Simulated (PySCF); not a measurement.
## CdS: band-structure run

CdS (F-43m, 2 atoms in the cell), computed with Kohn-Sham DFT of a periodic cell in Gaussian orbitals, LDA, DZVP-MOLOPT-SR/GTH-PBE, no spin polarisation (PySCF 2.14.0).

The structure derives from an entry of the Crystallography Open Database. It belongs to a series of runs on one base structure; here: functional = LDA.

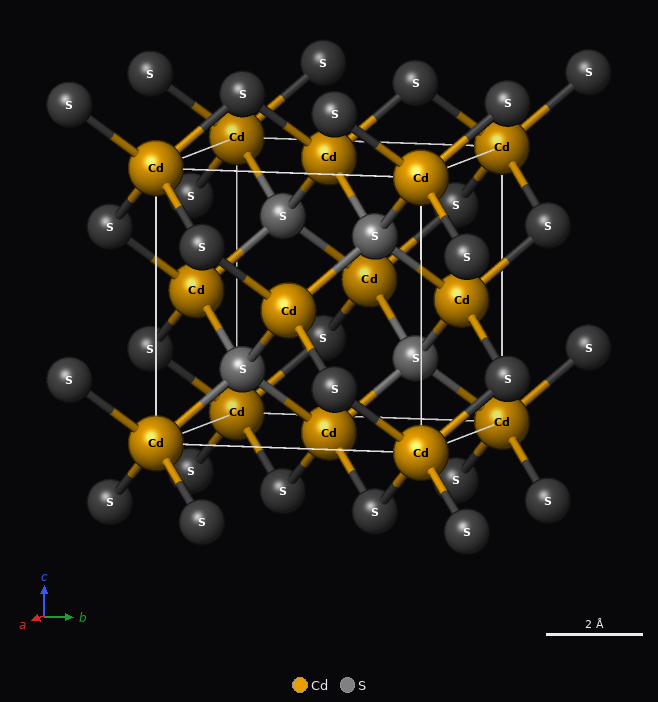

*The input geometry (ball-and-stick view of the cell 4 times as large as that of the calculation, set on its symmetry axes, seen slightly off an axis; neighbours outside the cell are drawn fainter). An atom can appear more than once, as a periodic image.*

Near neighbours in the periodic cell (some may lie outside the picture): Cd has 4 S at 2.53 Å; S has 4 Cd at 2.53 Å.

Results in brief

| quantity | value |
| --- | --- |
| outcome | converged |
| space group (tolerance 0.01 Å) | F-43m (216) |
| electrons treated | 18 |
| free energy | −1528.7154 eV |
| total energy | −1528.7154 eV |
| Fermi energy | 6.083 eV |
| gap on the k-point mesh | 0.78 eV |
| gap on the band path | 0.78 eV |
| hardware | 4 threads of Intel Xeon @ 2.50GHz (Skylake/Cascade Lake), 189 GiB of memory available, shared host |
| wall time | 4.5 min (CPU time 17 min) |
| peak memory | 0.92 GiB |

The input
```python
import json
import numpy as np
from pyscf.pbc import gto, scf, dft, df
from pyscf.pbc.tools import pyscf_ase
from ase.spacegroup import crystal

atoms = crystal(['Cd', 'S'], [[0.0, 0.0, 0.0], [0.25, 0.25, 0.25]],
                spacegroup=216, setting=1, cellpar=[5.833, 5.833, 5.833, 90.0, 90.0, 90.0], primitive_cell=True)  # F-43m: Cd 4a, S 4c
cell = pyscf_ase.cell_from_ase(atoms)
cell.basis = {'Cd': 'DZVP-MOLOPT-SR-GTH-q12', 'S': 'DZVP-MOLOPT-SR-GTH-q6'}
cell.pseudo = {'Cd': 'GTH-PBE-q12', 'S': 'GTH-PBE-q6'}
cell.ke_cutoff = 78  # hartree
cell.exp_to_discard = 0.02
cell.precision = 1e-08
cell.space_group_symmetry = True
cell.symmorphic = False
cell.max_memory = 5880  # MB
cell.verbose = 4
cell.build()

res = {}
kpts = cell.make_kpts([3, 3, 3], space_group_symmetry=True, time_reversal_symmetry=True)
cell.space_group_symmetry = False  # the mesh holds the operations; no search on the supercells of the integral code
mf = dft.KRKS(cell, kpts, xc='LDA_X,LDA_C_PW')
mf = mf.multigrid_numint()
mf = mf.smearing(sigma=0.00183747, method='fermi')  # hartree
mf.conv_tol = 1e-07
mf.max_cycle = 60

atoms.calc = pyscf_ase.PySCF(method=mf)
print('ASE energy = %.8f eV' % atoms.get_potential_energy())
mf = atoms.calc.method_scan
res.update(converged=bool(mf.converged), e_tot=mf.e_tot, nelec=cell.nelectron, nao=cell.nao, mesh=list(map(int, cell.mesh)), a=cell.lattice_vectors().tolist(), coords=cell.atom_coords().tolist(),
           mo_energy=[np.real(x).tolist() for x in mf.mo_energy], mo_occ=[np.real(x).tolist() for x in mf.mo_occ])
res.update(e_free=mf.e_free, e_zero=mf.e_zero)
res.update(kpts=kpts.kpts_scaled_ibz.tolist(), weights=kpts.weights_ibz.tolist())
res['parts'] = {k: float(np.real(v)) for k, v in mf.scf_summary.items() if np.isscalar(v)}
json.dump(res, open('results.json', 'w'))
if not mf.converged:
    raise SystemExit('SCF not converged')

print('levels (eV)')
for i, kp in enumerate(res['kpts'][:40]):
    print('k %7.4f %7.4f %7.4f  ' % tuple(kp), ' '.join('%.3f' % (x * 27.211386) for x in res['mo_energy'][i][:14]))

mf = mf.to_khf()  # unfold to the whole mesh
kpts = mf.kpts
# Mulliken populations
dm, s = np.asarray(mf.make_rdm1()), np.asarray(mf.get_ovlp())
sites = cell.aoslice_by_atom()[:, 2:]
tot = np.einsum('kij,kji->i', dm, s).real / len(kpts)
res['mulliken'] = [cell.atom_charge(i) - tot[a0:a1].sum() for i, (a0, a1) in enumerate(sites)]
print('Mulliken charges', np.round(res['mulliken'], 5))

path = pyscf_ase.bandpath(cell, npoints=40)
scaled = path.kpts
e_kn = mf.get_bands(cell.get_abs_kpts(scaled))[0]
res.update(band_k=np.asarray(scaled).tolist(), bands=np.asarray(e_kn).real.tolist())
for kp, e in zip(scaled, np.asarray(e_kn).real):
    print('k %7.4f %7.4f %7.4f  ' % tuple(kp), ' '.join('%8.3f' % (x * 27.211386) for x in e[:15]))
res['done'] = True
json.dump(res, open('results.json', 'w'))
```

Command:
```bash
OMP_NUM_THREADS=4 python -u run.py > log
```

Log
```
Discarded 0 diffused primitive functions, 0 contracted functions

PySCF version 2.14.0

[INPUT] verbose = 4
[INPUT] num. atoms = 2
[INPUT] num. electrons = 18
[INPUT] charge = 0
[INPUT] spin (= nelec alpha-beta = 2S) = 0
[INPUT] symmetry False subgroup None
[INPUT] Mole.unit = angstrom
[INPUT] Symbol           X                Y                Z      unit          X                Y                Z       unit  Magmom
[INPUT]  1 Cd     0.000000000000   0.000000000000   0.000000000000 AA    0.000000000000   0.000000000000   0.000000000000 Bohr   0.0
[INPUT]  2 S      1.458250000000   1.458250000000   1.458250000000 AA    2.755693121147   2.755693121147   2.755693121147 Bohr   0.0

nuclear repulsion = -42.6732001563072
number of shells = 7
number of NR pGTOs = 116
number of NR cGTOs = 38
basis = {'Cd': 'DZVP-MOLOPT-SR-GTH-q12', 'S': 'DZVP-MOLOPT-SR-GTH-q6'}
ecp = {}
lattice vectors  a1 [0.000000000, 5.511386242, 5.511386242]
                 a2 [5.511386242, 0.000000000, 5.511386242]
                 a3 [5.511386242, 5.511386242, 0.000000000]
dimension = 3
low_dim_ft_type = None
Cell volume = 334.821
exp_to_discard = 0.02
rcut = 30.34398964423145 (nimgs = [5 5 5])
precision = 1e-08
pseudo = {'Cd': 'GTH-PBE-q12', 'S': 'GTH-PBE-q6'}
ke_cutoff = 78
    = [33 33 33] mesh (35937 PWs)
[Cell] Point group symbol:  -43m
time reversal: True
k-points in IBZ                         weights
  0:  0.000000,  0.000000,  0.000000    1/27
  1:  0.666667,  0.666667,  0.000000    6/27
  2:  0.666667,  0.666667,  0.333333    12/27
  3:  0.666667,  0.666667,  0.666667    8/27
Create scanner for <class 'pyscf.pbc.scf.smearing.SmearingKsymAdaptedKRKS'>
Set new lattice vectors
[[0.     2.9165 2.9165]
 [2.9165 0.     2.9165]
 [2.9165 2.9165 0.    ]]
New geometry
   1 Cd     0.000000000000   0.000000000000   0.000000000000 AA    0.000000000000   0.000000000000   0.000000000000 Bohr
   2 S      1.458250000000   1.458250000000   1.458250000000 AA    2.755693121147   2.755693121147   2.755693121147 Bohr
Discarded 0 diffused primitive functions, 0 contracted functions
time reversal: True
k-points in IBZ                         weights
  0:  0.000000,  0.000000,  0.000000    1/27
  1: -0.000000, -0.000000,  0.666667    2/27
  2:  0.000000,  0.666667,  0.000000    2/27
  3:  0.000000,  0.666667,  0.333333    2/27
  4:  0.000000,  0.666667,  0.666667    2/27
  5:  0.666667,  0.000000,  0.000000    2/27
  6:  0.666667,  0.000000,  0.333333    2/27
  7:  0.666667,  0.000000,  0.666667    2/27
  8:  0.666667,  0.333333,  0.000000    2/27
  9:  0.666667,  0.333333,  0.333333    2/27
 10:  0.666667,  0.333333,  0.666667    2/27
 11:  0.666667,  0.666667,  0.000000    2/27
 12:  0.666667,  0.666667,  0.333333    2/27
 13:  0.666667,  0.666667,  0.666667    2/27
time reversal: True
k-points in IBZ                         weights
  0:  0.000000,  0.000000,  0.000000    1/27
  1: -0.000000, -0.000000,  0.666667    2/27
  2:  0.000000,  0.666667,  0.000000    2/27
  3:  0.000000,  0.666667,  0.333333    2/27
  4:  0.000000,  0.666667,  0.666667    2/27
  5:  0.666667,  0.000000,  0.000000    2/27
  6:  0.666667,  0.000000,  0.333333    2/27
  7:  0.666667,  0.000000,  0.666667    2/27
  8:  0.666667,  0.333333,  0.000000    2/27
  9:  0.666667,  0.333333,  0.333333    2/27
 10:  0.666667,  0.333333,  0.666667    2/27
 11:  0.666667,  0.666667,  0.000000    2/27
 12:  0.666667,  0.666667,  0.333333    2/27
 13:  0.666667,  0.666667,  0.666667    2/27

******** <class 'pyscf.scf.hf.SmearingKsymAdaptedKRKS_Scanner'> ********
method = SmearingKsymAdaptedKRKS_Scanner
initial guess = minao
damping factor = 0
level_shift factor = 0
DIIS = <class 'pyscf.scf.diis.CDIIS'>
diis_start_cycle = 1
diis_space = 8
diis_damp = 0
SCF conv_tol = 1e-07
SCF conv_tol_grad = None
SCF max_cycles = 60
direct_scf = True
direct_scf_tol = 1e-13

******** PBC SCF flags ********
N kpts (BZ) = 27
N kpts (IBZ) = 14
Exchange divergence treatment (exxdiv) = ewald
    madelung (= occupied orbital energy shift) = 0.1386481813150708
    Total energy shift due to Ewald probe charge = -1/2 * Nelec*madelung = -1.24783363184
DF object = <pyscf.pbc.df.fft.FFTDF object>
XC functionals = LDA_X,LDA_C_PW
small_rho_cutoff = 0
Uniform grid, mesh = [33 33 33]
Set gradient conv threshold to 0.000316228
nelec by numeric integration = 18.000000013813548
init E= -55.9855899144991
    sigma = 0.00183747  Optimized mu = 0.278734120122  entropy = 0.14423652258
nelec by numeric integration = 18.00000000000302
    Total E(T) = -56.0979276369367  Free energy = -56.0981926672198  E0 = -56.0980601520782
cycle= 1 E= -56.0979276369367  delta_E= -0.112  |g|= 1.47  |ddm|= 10.7
    sigma = 0.00183747  Optimized mu = 0.173965541417  entropy = 9.90922763322e-11
nelec by numeric integration = 17.999999999989512
    Total E(T) = -56.0619505580024  Free energy = -56.0619505580026  E0 = -56.0619505580025
cycle= 2 E= -56.0619505580024  delta_E= 0.036  |g|= 1.92  |ddm|= 7.63
    sigma = 0.00183747  Optimized mu = 0.221062475247  entropy = 0.000463657093532
nelec by numeric integration = 17.999999999994742
    Total E(T) = -56.1785276734192  Free energy = -56.1785285253752  E0 = -56.1785280993972
cycle= 3 E= -56.1785276734192  delta_E= -0.117  |g|= 0.125  |ddm|= 3.54
    sigma = 0.00183747  Optimized mu = 0.223683905386  entropy = 0.00081572024773
nelec by numeric integration = 17.999999999994984
    Total E(T) = -56.1792208599639  Free energy = -56.1792223588254  E0 = -56.1792216093947
cycle= 4 E= -56.1792208599639  delta_E= -0.000693  |g|= 0.0322  |ddm|= 0.911
    sigma = 0.00183747  Optimized mu = 0.22361713434  entropy = 0.000948749459239
nelec by numeric integration = 17.999999999995023
    Total E(T) = -56.1792534762389  Free energy = -56.1792552195376  E0 = -56.1792543478883
cycle= 5 E= -56.1792534762389  delta_E= -3.26e-05  |g|= 0.000919  |ddm|= 0.136
    sigma = 0.00183747  Optimized mu = 0.223567315237  entropy = 0.000941833168639
nelec by numeric integration = 17.999999999995016
    Total E(T) = -56.1792535204769  Free energy = -56.1792552510671  E0 = -56.179254385772
cycle= 6 E= -56.1792535204769  delta_E= -4.42e-08  |g|= 4.95e-05  |ddm|= 0.00186
    sigma = 0.00183747  Optimized mu = 0.22356438468  entropy = 0.000941188030529
nelec by numeric integration = 17.999999999995016
    Total E(T) = -56.1792535216012  Free energy = -56.1792552510059  E0 = -56.1792543863035
Extra cycle  E= -56.1792535216012  delta_E= -1.12e-09  |g|= 6.87e-05  |ddm|= 0.000208
converged SCF energy = -56.1792535216012
ASE energy = -1528.71535389 eV
levels (eV)
k  0.0000  0.0000  0.0000   -6.720 -2.105 -2.105 -2.105 -1.599 -1.599 5.667 5.667 5.667 6.445 11.961 11.961 11.961 17.481
k -0.0000 -0.0000  0.6667   -6.387 -2.002 -2.002 -1.636 -1.581 -1.581 2.052 5.038 5.038 8.355 12.277 12.544 12.544 17.193
k  0.0000  0.6667  0.0000   -6.387 -2.002 -2.002 -1.636 -1.581 -1.581 2.052 5.038 5.038 8.355 12.277 12.544 12.544 17.193
k  0.0000  0.6667  0.3333   -6.181 -1.921 -1.840 -1.656 -1.574 -1.033 1.515 2.907 4.271 9.859 11.392 13.558 14.200 15.559
k  0.0000  0.6667  0.6667   -6.286 -1.885 -1.846 -1.846 -1.527 -1.506 2.393 4.084 4.084 9.160 9.990 13.859 14.817 14.817
k  0.6667  0.0000  0.0000   -6.387 -2.002 -2.002 -1.636 -1.581 -1.581 2.052 5.038 5.038 8.355 12.277 12.544 12.544 17.193
k  0.6667  0.0000  0.3333   -6.181 -1.921 -1.840 -1.656 -1.574 -1.033 1.515 2.907 4.271 9.859 11.392 13.558 14.200 15.559
k  0.6667  0.0000  0.6667   -6.286 -1.885 -1.846 -1.846 -1.527 -1.506 2.393 4.084 4.084 9.160 9.990 13.859 14.817 14.817
k  0.6667  0.3333  0.0000   -6.181 -1.921 -1.840 -1.656 -1.574 -1.033 1.515 2.907 4.271 9.859 11.392 13.558 14.200 15.559
k  0.6667  0.3333  0.3333   -6.181 -1.921 -1.840 -1.656 -1.574 -1.033 1.515 2.907 4.271 9.859 11.392 13.558 14.200 15.559
k  0.6667  0.3333  0.6667   -6.181 -1.921 -1.840 -1.656 -1.574 -1.033 1.515 2.907 4.271 9.859 11.392 13.558 14.200 15.559
k  0.6667  0.6667  0.0000   -6.286 -1.885 -1.846 -1.846 -1.527 -1.506 2.393 4.084 4.084 9.160 9.990 13.859 14.817 14.817
k  0.6667  0.6667  0.3333   -6.181 -1.921 -1.840 -1.656 -1.574 -1.033 1.515 2.907 4.271 9.859 11.392 13.558 14.200 15.559
k  0.6667  0.6667  0.6667   -6.387 -2.002 -2.002 -1.636 -1.581 -1.581 2.052 5.038 5.038 8.355 12.277 12.544 12.544 17.193
Mulliken charges [ 0.30353 -0.30353]
nelec by numeric integration = 17.99999999999502
k  0.0000  0.0000  0.0000     -6.720   -2.106   -2.106   -2.106   -1.599   -1.599    5.667    5.667    5.667    6.445   11.961   11.961   11.961   17.481   17.481
k  0.1000  0.0000  0.1000     -6.664   -2.081   -2.076   -2.076   -1.611   -1.590    4.791    5.427    5.427    7.400   11.523   12.294   12.294   16.021   17.626
k  0.2000  0.0000  0.2000     -6.519   -2.000   -1.995   -1.995   -1.632   -1.566    3.711    4.865    4.865    8.583   10.645   13.167   13.167   14.382   18.101
k  0.3000  0.0000  0.3000     -6.341   -1.899   -1.884   -1.884   -1.572   -1.537    2.701    4.259    4.259    9.191   10.049   13.782   14.375   14.375   19.025
k  0.4000  0.0000  0.4000     -6.197   -1.885   -1.783   -1.783   -1.513   -1.327    1.862    3.811    3.811    8.980    9.927   14.268   15.684   15.684   20.433
k  0.5000  0.0000  0.5000     -6.142   -1.894   -1.741   -1.741   -1.504   -1.157    1.491    3.647    3.647    8.840    9.868   14.721   16.409   16.409   20.665
k  0.5000  0.1250  0.6250     -6.146   -1.880   -1.798   -1.710   -1.532   -1.049    1.510    3.414    3.478    9.604   10.414   14.260   14.626   16.561   20.025
k  0.5000  0.2500  0.7500     -6.148   -1.869   -1.842   -1.644   -1.591   -0.950    1.532    3.200    3.316   10.888   11.149   12.703   13.578   16.733   19.386
k  0.3750  0.3750  0.7500     -6.159   -1.905   -1.800   -1.699   -1.550   -1.008    1.497    2.935    4.019    9.612   11.074   14.107   14.851   15.118   18.348
k  0.3125  0.3125  0.6250     -6.198   -1.928   -1.863   -1.640   -1.586   -1.086    1.564    2.981    4.408    9.943   11.423   13.221   13.917   16.139   17.021
k  0.2500  0.2500  0.5000     -6.284   -1.950   -1.933   -1.633   -1.611   -1.358    1.971    3.462    4.830    9.775   11.588   12.329   13.252   16.023   18.395
k  0.1875  0.1875  0.3750     -6.415   -1.999   -1.983   -1.774   -1.621   -1.542    2.729    4.176    5.202    9.047   11.638   12.260   12.775   15.556   17.929
k  0.1250  0.1250  0.2500     -6.561   -2.055   -2.034   -1.969   -1.615   -1.583    3.721    4.919    5.470    8.155   11.540   12.372   12.522   15.780   16.895
k  0.0625  0.0625  0.1250     -6.676   -2.092   -2.084   -2.075   -1.604   -1.596    4.828    5.469    5.620    7.206   11.777   12.072   12.201   16.638   17.134
k  0.0000  0.0000  0.0000     -6.720   -2.106   -2.106   -2.106   -1.599   -1.599    5.667    5.667    5.667    6.445   11.961   11.961   11.961   17.481   17.481
k  0.1000  0.1000  0.1000     -6.678   -2.090   -2.090   -2.074   -1.600   -1.600    4.813    5.578    5.578    7.163   11.829   12.108   12.108   16.925   16.925
k  0.2000  0.2000  0.2000     -6.567   -2.053   -2.053   -1.962   -1.599   -1.599    3.604    5.359    5.359    7.919   11.733   12.403   12.403   16.478   16.478
k  0.3000  0.3000  0.3000     -6.430   -2.013   -2.013   -1.738   -1.587   -1.587    2.414    5.111    5.111    8.302   12.083   12.547   12.547   16.861   16.861
k  0.4000  0.4000  0.4000     -6.318   -1.988   -1.988   -1.568   -1.568   -1.415    1.431    4.924    4.924    8.402   12.502   12.502   12.656   17.676   18.100
k  0.5000  0.5000  0.5000     -6.275   -1.981   -1.981   -1.559   -1.559   -1.215    0.996    4.855    4.855    8.414   12.459   12.459   12.916   17.872   19.400
k  0.5312  0.4375  0.5312     -6.261   -1.973   -1.961   -1.579   -1.560   -1.187    1.060    4.487    4.761    8.816   11.964   12.679   13.146   18.004   18.991
k  0.5625  0.3750  0.5625     -6.226   -1.950   -1.909   -1.623   -1.564   -1.121    1.234    3.747    4.525    9.544   11.427   13.236   13.285   16.877   18.397
k  0.5938  0.3125  0.5938     -6.185   -1.923   -1.845   -1.665   -1.563   -1.043    1.432    3.107    4.245    9.789   11.304   13.491   14.120   15.708   18.071
k  0.6250  0.2500  0.6250     -6.159   -1.905   -1.800   -1.699   -1.550   -1.008    1.497    2.935    4.019    9.612   11.074   14.107   14.851   15.118   18.348
k  0.5625  0.2500  0.6875     -6.154   -1.888   -1.823   -1.673   -1.567   -0.983    1.516    3.017    3.717   10.172   11.095   13.378   14.053   16.200   18.789
k  0.5000  0.2500  0.7500     -6.148   -1.869   -1.842   -1.644   -1.591   -0.950    1.532    3.200    3.316   10.888   11.149   12.703   13.578   16.733   19.386
k  0.5000  0.3000  0.7000     -6.160   -1.885   -1.846   -1.647   -1.586   -0.983    1.518    3.069    3.679   10.813   11.036   12.567   14.118   16.195   18.868
k  0.5000  0.3500  0.6500     -6.193   -1.919   -1.873   -1.642   -1.576   -1.056    1.396    3.311    4.137   10.281   11.101   12.689   14.357   15.854   18.698
k  0.5000  0.4000  0.6000     -6.232   -1.952   -1.921   -1.613   -1.566   -1.132    1.203    3.892    4.524    9.510   11.454   12.864   13.526   16.966   18.844
k  0.5000  0.4500  0.5500     -6.263   -1.974   -1.964   -1.576   -1.560   -1.191    1.051    4.538    4.771    8.765   12.014   12.640   13.137   18.020   19.124
k  0.5000  0.5000  0.5000     -6.275   -1.981   -1.981   -1.559   -1.559   -1.215    0.996    4.855    4.855    8.414   12.459   12.459   12.916   17.872   19.400
k  0.4750  0.4750  0.5500     -6.266   -1.975   -1.968   -1.572   -1.560   -1.197    1.037    4.609    4.794    8.683   12.095   12.601   13.103   18.048   19.113
k  0.4500  0.4500  0.6000     -6.241   -1.961   -1.933   -1.604   -1.563   -1.150    1.155    4.054    4.631    9.269   11.601   13.004   13.214   17.399   18.618
k  0.4250  0.4250  0.6500     -6.209   -1.939   -1.883   -1.641   -1.564   -1.089    1.319    3.457    4.413    9.730   11.337   13.282   13.605   16.372   18.219
k  0.4000  0.4000  0.7000     -6.178   -1.919   -1.834   -1.672   -1.561   -1.030    1.459    3.026    4.193    9.767   11.286   13.610   14.289   15.522   18.065
k  0.3750  0.3750  0.7500     -6.159   -1.905   -1.800   -1.699   -1.550   -1.008    1.497    2.935    4.019    9.612   11.074   14.107   14.851   15.118   18.348
k  0.6250  0.2500  0.6250     -6.159   -1.905   -1.800   -1.699   -1.550   -1.008    1.497    2.935    4.019    9.612   11.074   14.107   14.851   15.118   18.348
k  0.5833  0.1667  0.5833     -6.148   -1.892   -1.768   -1.734   -1.527   -1.060    1.502    3.185    3.820    9.323   10.474   14.387   15.561   15.578   19.305
k  0.5417  0.0833  0.5417     -6.143   -1.891   -1.748   -1.743   -1.510   -1.127    1.496    3.500    3.691    9.005   10.012   14.619   16.159   16.163   20.179
k  0.5000  0.0000  0.5000     -6.142   -1.894   -1.741   -1.741   -1.504   -1.157    1.491    3.647    3.647    8.840    9.868   14.721   16.409   16.409   20.665
```
